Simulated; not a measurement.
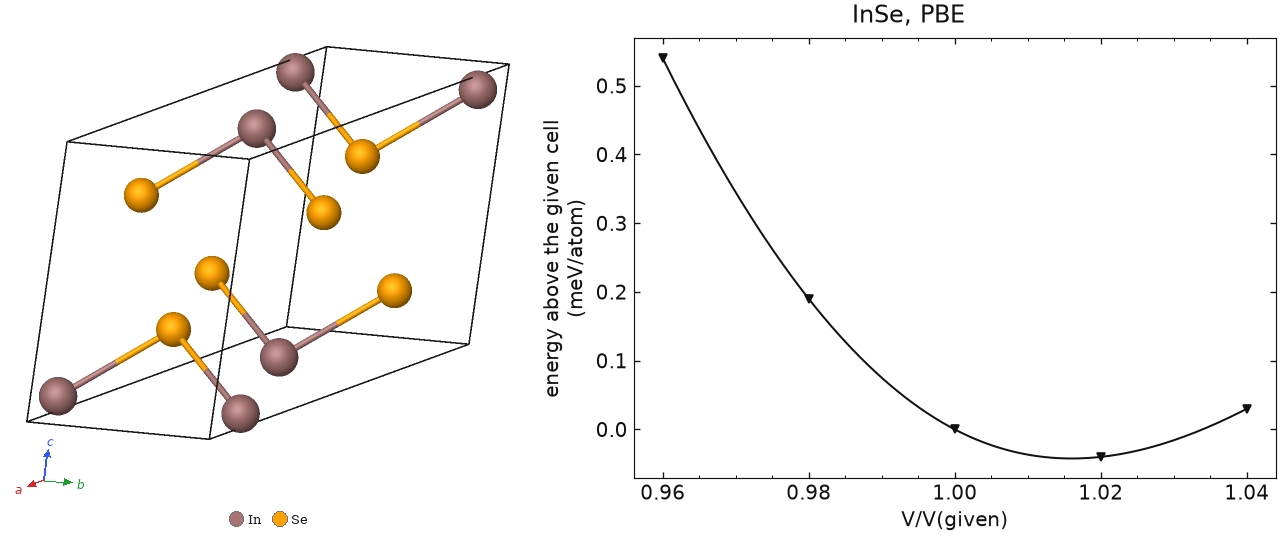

The figure shows the energy above the given cell against V/V(given) for InSe, space group C2/m (No. 12). The conventional cell is drawn beside the plot.

Structure:
```cif
data_structure
_symmetry_space_group_name_H-M 'P 1'
_symmetry_Int_Tables_number 1
_cell_length_a 6.1010
_cell_length_b 6.1010
_cell_length_c 5.7200
_cell_angle_alpha 107.041
_cell_angle_beta 107.041
_cell_angle_gamma 39.510
_cell_volume 128.72
loop_
_atom_site_label
_atom_site_type_symbol
_atom_site_fract_x
_atom_site_fract_y
_atom_site_fract_z
_atom_site_occupancy
In1 In 0.88794 0.88794 0.05355 1
In2 In 0.11206 0.11206 0.94645 1
Se1 Se 0.66659 0.66659 0.69583 1
Se2 Se 0.33341 0.33341 0.30417 1
```

Method: plane-wave density functional theory, PAW datasets, Gaussian smearing 0.05 eV: equation of state, the given cell scaled in volume with shape and atoms relaxed at each volume (as far as symmetry leaves them free). Level: PBE, no spin polarisation.

| setting | value |
| --- | --- |
| PAW set | soft_2 |
| wave cutoff | 420 eV |
| k mesh | 10×10×6 |

V(given) is 32.18 Å³/atom.

From this curve and the settings, what does the calculation give for the pressure and gap on the k mesh at the same points?

The pressure falls from 0.132 GPa at V/V(given) 0.96 to −0.028 GPa at 1.04, and changes sign near 1.00. The gap on the k mesh stays open and runs from 1.071 eV at V/V(given) 0.96 to 1.104 eV at 1.04.

```
V/V(given)  pressure (GPa)  gap on the k mesh (eV)
      0.96           0.132                   1.071
      0.98           0.088                   1.079
      1.00          -0.003                   1.077
      1.02          -0.009                   1.085
      1.04          -0.028                   1.104
```

Note: no fit given, since scatter or the place of the minimum failed its tests.

Wall times with 4 atoms in the input, where recorded: PBE single point, 99 s; PBE fixed-volume relaxation (4 runs), 97 s to 1.9 min each. They ran on 2 threads of Arm Neoverse V2. Launch command: `dft run input.yaml --threads 2 --pin off --max-ram 2662MiB --backend cpu --events-out ev --progress --plain --runs-dir out`. The times give a sense of scale, and aren't a controlled comparison. The hosts were shared with other jobs. The program was a development build.
